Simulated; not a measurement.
A series of calculations on BaTiO3

## 1. Relaxation

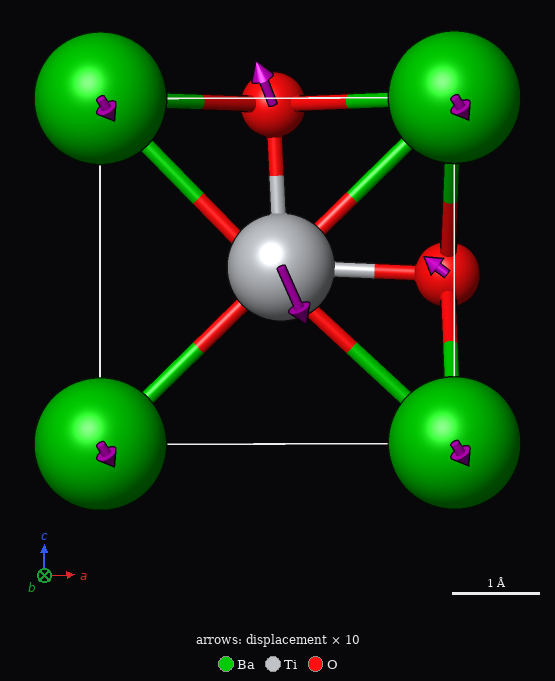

A relaxation of solid BaTiO3 (set up in Cm). The starting structure is drawn; purple arrows show the displacements (the part carried along by the change of the cell is left out), magnified 10 times.

The picture is a ball-and-stick view of the cell of the calculation, seen along the b axis.

Case: biaxial strain in the a-b plane of +1.5 %; c and atoms relaxed.

Level of theory: DFT PBE+U, scalar-relativistic, plane waves, PAW.

The input:
```yaml
crystal:
  lattice:
    - [2.9034328072, 1.6762977128, 2.3814040514]
    - [-2.9034328072, 1.6762977128, 2.3814040514]
    - [0.0, -3.2730832413, 2.32543451]
  atoms:
    - { symbol: Ba, position: [0.0011724682, 0.0011724682, 0.0011724682] }
    - { symbol: Ti, position: [0.5112785989, 0.5112785989, 0.5112785989] }
    - { symbol: O, position: [0.4887886432, 0.9810726465, 0.4887886432] }
    - { symbol: O, position: [0.4887886432, 0.4887886432, 0.9810726465] }
    - { symbol: O, position: [0.9810726465, 0.4887886432, 0.4887886432] }
basis:
  ecutwfc: 420
kpoints:
  mp_grid: { grid: [6, 6, 6] }
hamiltonian:
  xc: pbe
  hubbard: { sites: [{ species: Ti, l: d, u_eff: 4.0 }] }
scf:
  occupations: { method: gaussian, width: 0.02 }
output:
  forces: true
  stress: true
  eigenvalues: true
relax:
  adjacent_minimum: "off"
  f_tol: 0.008
  max_steps: 40
  cell: { stress_tol: 0.015, fix: [a, b, gamma] }
```

Run as
```bash
dft run input.yaml --threads 1 --pin off --max-ram 2560MiB --backend cpu --events-out ev --progress --plain --runs-dir out
```

Describe the change and its energy.

Answer. The energy falls by 4.2 meV per atom in 7 accepted moves (9 points after the start). Largest force component: 0.22 eV/Å at the start, 0.00012 eV/Å at the end. The pressure goes from −3.00 to −0.80 GPa. At 2 points the geometry stayed and the basis and grid were re-selected for the new cell (energy shift of 0.3 meV per atom at most each time). The atom that moves furthest relative to the cell is Ti2 (0.080 Å along [1 1 −2]). Largest moves by element: Ti 0.080 Å, O 0.060 Å, Ba 0.037 Å. The volume changes by −0.8 %, with a = b unchanged at 4.112 Å, c 4.015 → 3.983 Å (−0.8 %), α 89.8° → 90.0°, β 89.8° → 90.0°. Some distances before and after: Ti2–O4 2.133 → 2.002 Å, Ti2–O4 (another image) 1.890 → 2.001 Å, Ti2–O3 1.936 → 1.877 Å, Ti2–O3 (another image) 2.185 → 2.242 Å. Among the angles between lasting bonds that change: O4–Ti2–O4 172.5° → 168.4°, Ti2–O4–Ti2 172.5° → 168.4°, O3–Ti2–O4 89.9° → 93.8°. The space group (tolerance 0.01 Å) goes from Cm (No. 8) to Amm2 (No. 38).

## 2. Relaxation

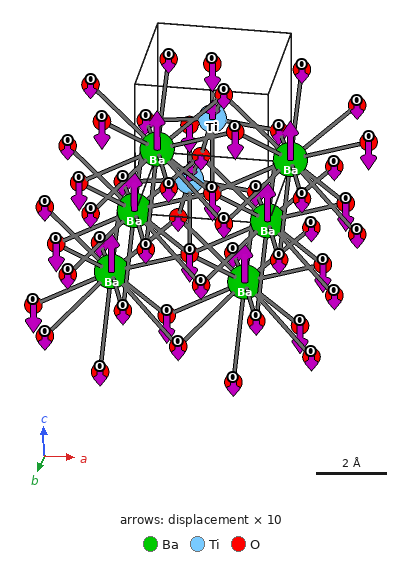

This is a relaxation of crystalline BaTiO$_{3}$ (set up in Cm). The starting structure is drawn; purple arrows show the displacements (the part carried along by the change of the cell is left out), magnified 10 times.

The picture is a ball-and-stick view of the cell of the calculation, repeated 1 × 2 × 1 with one cell outlined, seen from a free direction.

Case: biaxial strain in the a-b plane of -4.5 %; c and atoms relaxed.

The calculation used an electronic-structure code, DFT PBE+U, scalar-relativistic, plane waves, PAW.

The input:
```yaml
crystal:
  lattice:
    - [2.7318013112, 1.5772062224, 2.2406313981]
    - [-2.7318013112, 1.5772062224, 2.2406313981]
    - [0.0, -3.3929489977, 2.4085400223]
  atoms:
    - { symbol: Ba, position: [-0.00577789, -0.00577789, 0.0197980616] }
    - { symbol: Ti, position: [0.4942217468, 0.4942217468, 0.5338752126] }
    - { symbol: O, position: [0.4942178999, 0.9942192913, 0.47971743] }
    - { symbol: O, position: [0.4942199518, 0.4942199518, 0.9579928657] }
    - { symbol: O, position: [0.9942192913, 0.4942178999, 0.47971743] }
basis:
  ecutwfc: 420
kpoints:
  mp_grid: { grid: [6, 6, 6] }
hamiltonian:
  xc: pbe
  hubbard: { sites: [{ species: Ti, l: d, u_eff: 4.0 }] }
scf:
  occupations: { method: gaussian, width: 0.02 }
output:
  forces: true
  stress: true
  eigenvalues: true
relax:
  adjacent_minimum: "off"
  f_tol: 0.008
  max_steps: 40
  cell: { stress_tol: 0.015, fix: [a, b, gamma] }
```

Launched with:
```bash
dft run input.yaml --threads 1 --pin off --max-ram 2560MiB --backend cpu --events-out ev --progress --plain --runs-dir out
```

Question: Describe the change and its energy.

Answer: Over 14 accepted moves (19 points after the start) the energy falls by 0.151 eV per cell of the calculation. Largest force component: 1.1 eV/Å at the start, 0.0035 eV/Å at the end. The pressure goes from 15.33 to 3.26 GPa. The line search rejected the trial step at point 14 of the run, counted from 0. The SCF was repeated 4 times at an unchanged geometry on a basis and grid sized afresh for the cell, which shifted the energy by 28.2 meV per cell of the calculation at most. The atom that moves furthest relative to the cell is Ba1 (0.13 Å along +c). Largest moves by element: Ba 0.13 Å, O 0.09 Å, Ti 0.06 Å. The drawn cell changes as follows: a = b unchanged at 3.869 Å, c 4.161 → 4.616 Å (+10.9 %), α 89.8° → 90.0°, β 89.8° → 90.0°; the volume changes by +10.9 %. Among the contacts that change: Ti2–O4 2.396 → 2.813 Å, Ba1–O3 2.961 → 3.295 Å, Ba1–Ti2 3.399 → 3.576 Å, Ba1–Ti2 (another image) 3.470 → 3.577 Å. Among the angles between lasting bonds that change: Ba1–O4–Ba1 169.3° → 159.1°, Ba1–O3–Ba1 81.4° → 71.9°, Ti2–O3–Ti2 166.7° → 158.9°. Within 0.06 Å the space group is P4mm at the start and P4mm at the end; at a tighter tolerance it can be lower. Cost: 4.6 min on 1 thread of Arm Neoverse V2 (shared host), peak memory 0.49 GiB.

## 3. Series

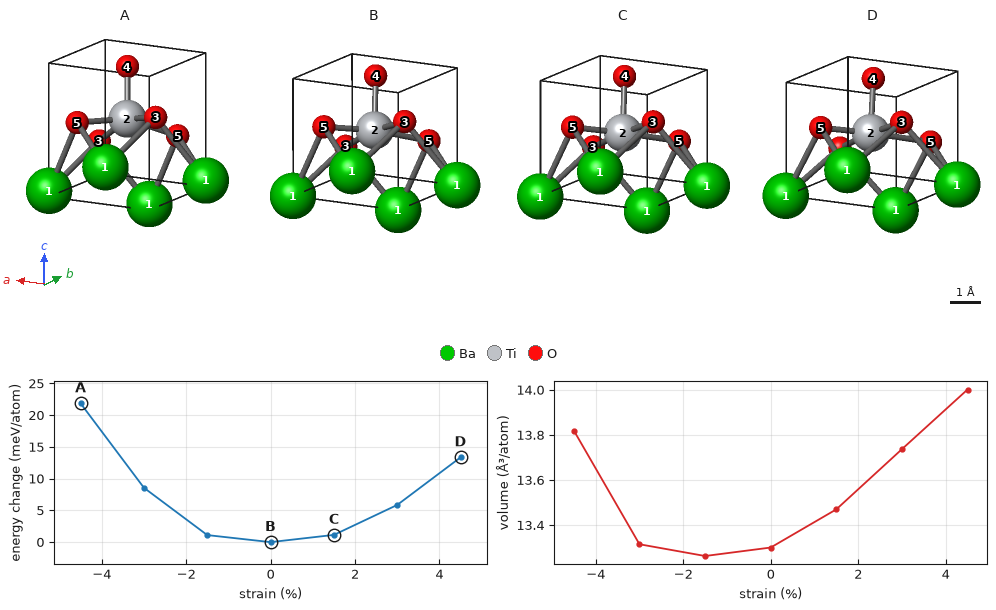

Members of a series of calculations on a crystal of BaTiO₃ (set up in R3m), marked on the first curve. Style: ball-and-stick. Shown: the cell of the calculation, from a free direction.

Computed with DFT PBE+U, scalar-relativistic, plane waves, PAW. (plane-wave cutoff 420 eV; k-point mesh 6 × 6 × 6; occupations gaussian; smearing width 0.02 eV; U Ti 4.0 eV; no spin polarisation)

Which kind of strain is it, and how does the structure respond?

Biaxial strain in the a–b plane, c and atoms relaxed. A (strain −4.5 %): energy change 21.9 meV/atom, volume 13.82 Å³ per atom. B (strain 0.0 %): energy change 0.0 meV/atom, volume 13.30 Å³ per atom. C (strain 1.5 %): energy change 1.1 meV/atom, volume 13.47 Å³ per atom. D (strain 4.5 %): energy change 13.4 meV/atom, volume 14.00 Å³ per atom. The rest compares A with D. The drawn cell changes as follows: a = b 3.869 → 4.234 Å (+9.4 %), c 4.616 → 3.906 Å (−15.4 %); the volume changes by +1.3 %. Near-neighbour distances before and after: O–Ti 2.813 → 1.979 Å, Ba–O 3.295 → 2.823 to 2.954 Å, Ba–O 2.782 → 2.768 to 3.229 Å. New contacts form: Ti2–O4 (2.81 → 1.98 Å).
